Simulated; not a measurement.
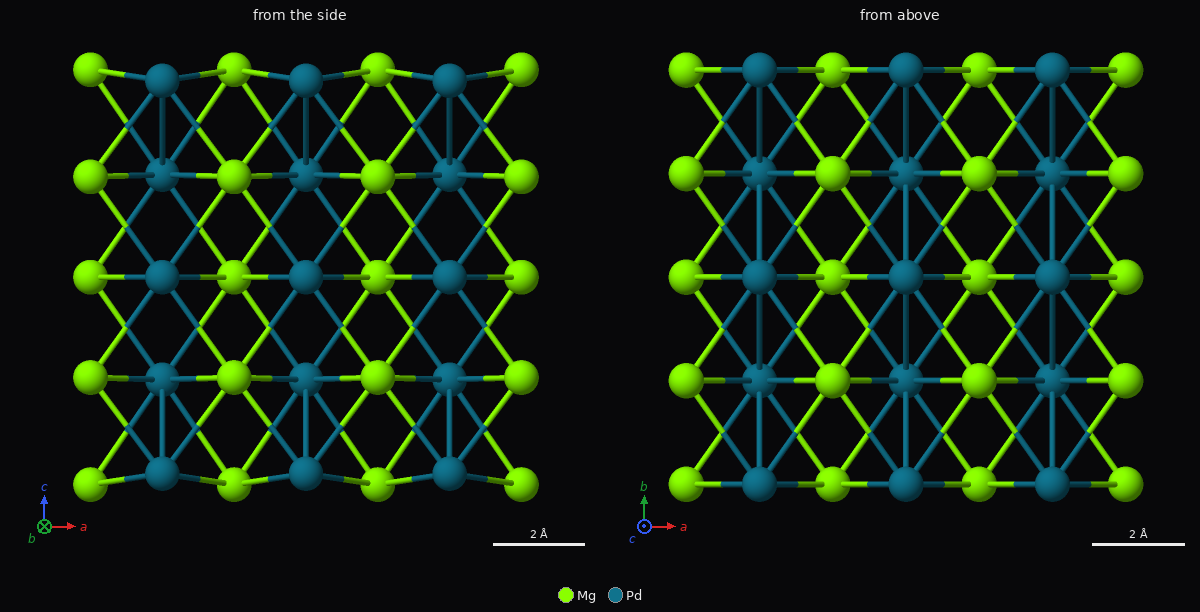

A ball-and-stick picture of a periodic slab, seen from the side and from above. The surface normal points up in side views; the vacuum is left out. 3×2 cells are drawn in the plane, with atoms at the edges repeated.

The cell holds 5 Mg, 5 Pd. The slab was cut from bulk MgPd (Pm-3m).

Q: What do the upper and lower surfaces expose?

A: The top face ends in Mg and Pd, the bottom face in Mg and Pd. The two faces are alike.

Q: Read the thickness off the scale bar.

A: About 9 Å from the lowest to the highest atom.

Q: What is the order of the atomic planes, starting from the top?

A: Five planes: MgPd / MgPd / MgPd / MgPd / MgPd.

Q: Name the surface by its Miller indices.

A: (1 1 0).

The calculation used DFT PBE, scalar-relativistic, plane waves, PAW, with a kinetic-energy cutoff of 420 eV, an 11×8×1 grid in reciprocal space, Gaussian smearing of 0.1 eV, no spin polarisation.

Q: How large is the work function at the top and at the bottom?

A: 4.09 eV on both faces.

Source of the structure: a structure based on an entry of the Crystallography Open Database, from which, or from its relaxed cell, a slab was cut. The atoms were relaxed in a fixed cell with DFT PBE, scalar-relativistic, plane waves, PAW.

The PBE relaxation behind this (10 atoms in its input) took 4.7 min on one thread (processor not recorded). The program was a development build.
